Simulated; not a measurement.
```
CELL_PARAMETERS angstrom
3.31967 0.00000 0.00000
0.00000 3.31967 0.00000
0.00000 0.00000 11.30033
ATOMIC_POSITIONS crystal
Nb 0.50000 0.50000 0.00014
Nb 0.00000 0.00000 0.50014
Nb 0.50000 0.00000 0.25014
Nb 0.00000 0.50000 0.75014
P 0.00000 0.00000 0.08249
P 0.50000 0.50000 0.58249
P 0.00000 0.50000 0.33249
P 0.50000 0.00000 0.83249
```

Space group I4₁md; a cell that goes back to a database of computed crystals (as listed there, or changed since), not necessarily the ambient phase.

Level of theory: DFT PBEsol, scalar-relativistic, plane waves, PAW.

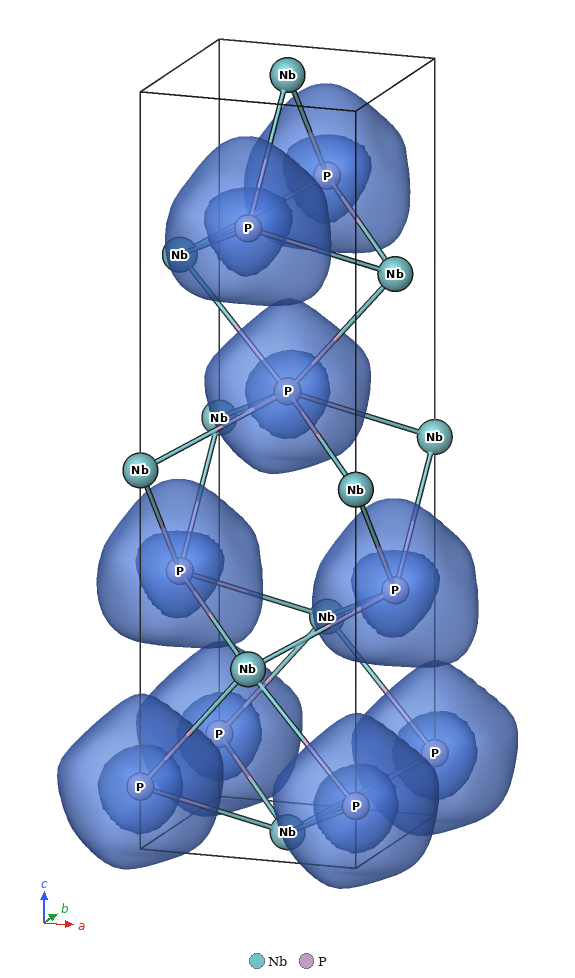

NbP. Isosurface of the ELF at 0.6 (blue), seen slightly off an axis. Only the valence region is drawn (cores and ρ < 0.01 e/Å³ removed). Sticks mark near contacts.

In a PAW calculation such maps are meaningful between the atoms, not at the nuclei.

### What do the ELF domains correspond to?

The surface consists of four regions wrapped around P (the valence shell of each), counted in one cell of 8 atoms. Regions shared between cells count once.

Values along some short contacts:
Nb–P (2.52 Å): the ELF peaks at about 0.80 in the valence shell of P, 0.8 Å from its nucleus, and is about 0.35 at the midpoint.

### Does the calculation make it a metal, or give it a gap?

It is metallic or semimetallic at this level of theory: no gap opens.

A run of the PBEsol cell relaxation behind this (4 atoms in its input) took 2.6 min on 4 threads of Arm Neoverse V1, with a peak memory of 1.2 GiB. Command: `dft run input.yaml --threads 4 --pin off --max-ram 10240MiB --backend cpu --events-out ev --progress --plain --runs-dir out`. The host was shared, and the program was a development build.
